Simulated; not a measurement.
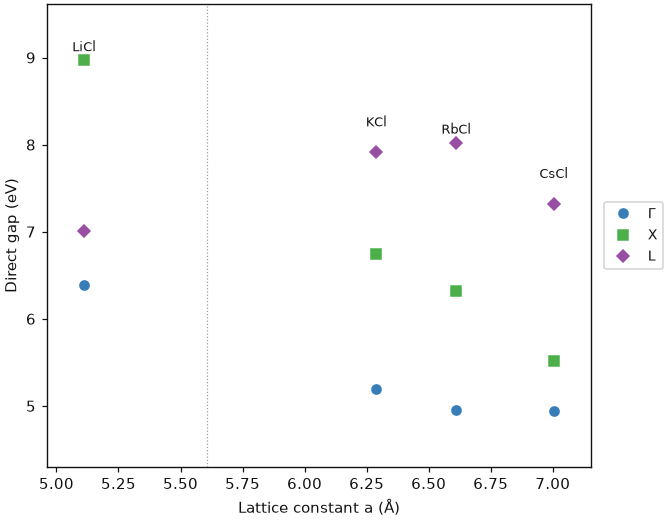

Direct gap at each named k point, for five rocksalt crystals against the lattice constant, each in a cell relaxed with r2SCAN. All by the program with PBE, without spin-orbit coupling, no moments; potentials: built-in PAW set.

| compound | a (Å) | k mesh | Γ (eV) | X (eV) | L (eV) |
| --- | --- | --- | --- | --- | --- |
| LiCl | 5.112 | 8×8×8 | 6.39 | 8.97 | 7.01 |
| KCl | 6.290 | 8×8×8 | 5.19 | 6.75 | 7.91 |
| RbCl | 6.611 | 6×6×6 | 4.96 | 6.32 | 8.02 |
| CsCl | 7.005 | 6×6×6 | 4.95 | 5.52 | 7.32 |

> NaCl (a = 5.605 Å, dotted line) is left out. Estimate its value at Γ.

A straight line through the other values at Γ gives 5.90 eV. The run gives 5.18 eV at Γ, 8.18 eV at X and 7.56 eV at L, so the line misses by 0.72 eV: a straight line in the lattice constant doesn't capture this level.

> How does the value at Γ change from Li to Cs?

LiCl 6.39, NaCl 5.18, KCl 5.19, RbCl 4.96 and CsCl 4.95 eV: it falls by 1.44 eV overall, and NaCl and KCl and RbCl and CsCl lie too close to rank.

LDA, GGA and most meta-GGA functionals understate gaps. CsCl: spin-orbit coupling is left out, which matters for Cs. The usual form of CsCl is CsCl-type.

Wall times with 2 atoms in the input: PBE single point (4 runs), 0.33 to 0.52 s each on 2 to 4 threads; PBE band structure, 1.6 s on 2 threads. They ran on various AMD EPYC, Arm Neoverse and Intel Xeon processors (where recorded). Each time covers all that its run computed. Some hosts were shared with other jobs. The program was a development build.
